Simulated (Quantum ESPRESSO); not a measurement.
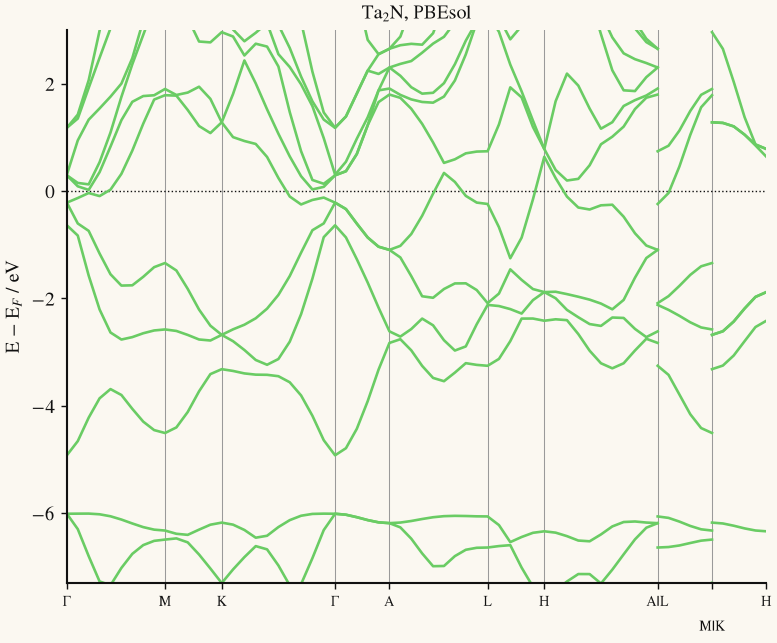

Band structure of CdI2-type Ta₂N, space group P-3m1, 3 atoms in the cell (a = 3.113 Å, c = 4.870 Å (hexagonal axes)). Quantum ESPRESSO 7.5; PBEsol, PseudoDojo 0.4.1 SR PBEsol standard, no spin polarisation, no spin-orbit coupling, 8×8×5 k mesh, 1143 eV cutoff, Fermi-Dirac smearing of 0.05 eV. Energies are counted from the Fermi level.

A metal: bands cross the Fermi level along this path. At A the nearest levels lie 1.10 eV below and 1.79 eV above the Fermi level.

Spin-orbit coupling is left out, which matters for Ta. The k mesh is thin for a metal, so its Fermi level is uncertain. The cell is at −9 GPa in this functional. The cell comes from a database of computed structures, and whether it is the stable form of this composition wasn't checked. Bands are joined in order of energy, so crossings between the computed points show as kinks or gaps.

Timing: the Quantum ESPRESSO run behind this (3 atoms in its input) needed 10 min of wall time on one thread of Arm Neoverse V1. The host was shared with other jobs.
